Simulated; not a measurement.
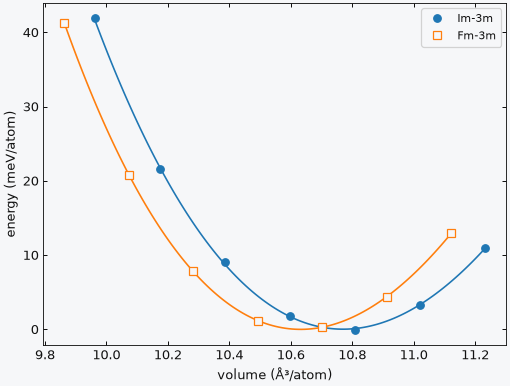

Plotted: energy against volume, with one curve for each structure, for Ni. Each energy curve has its own zero, so the curves don't rank the structures.

Calculation: plane-wave DFT, collinear spins; energies at scaled volumes of the given cell, shape and fractions fixed, counted from the fit's minimum, third-order Birch-Murnaghan fit. Level: PBE0, collinear spin.

- k mesh: 8×8×8
- occupations: Fermi–Dirac
- smearing width: 0.05 eV
- potentials: built-in PAW
- wave cutoff: 420 eV
- density cutoff: 1680 eV

The numbers behind the figure:

Im-3m:
| volume (Å³/atom) | energy (meV/atom) |
| --- | --- |
| 9.96 | 41.87 |
| 10.17 | 21.55 |
| 10.39 | 9.04 |
| 10.60 | 1.76 |
| 10.81 | −0.07 |
| 11.02 | 3.33 |
| 11.23 | 10.94 |

Fm-3m:
| volume (Å³/atom) | energy (meV/atom) |
| --- | --- |
| 9.86 | 41.28 |
| 10.07 | 20.79 |
| 10.28 | 7.85 |
| 10.49 | 1.18 |
| 10.70 | 0.29 |
| 10.91 | 4.38 |
| 11.12 | 12.94 |

Note: coarse k mesh; state may lie high.

Of two timed runs behind this (PBE0 equation of state), the shorter took 3 min of wall time and the longer 6.3 min, on 2 threads of AMD EPYC 7R13 (Zen 3). The hosts were shared, and the program was a development build.
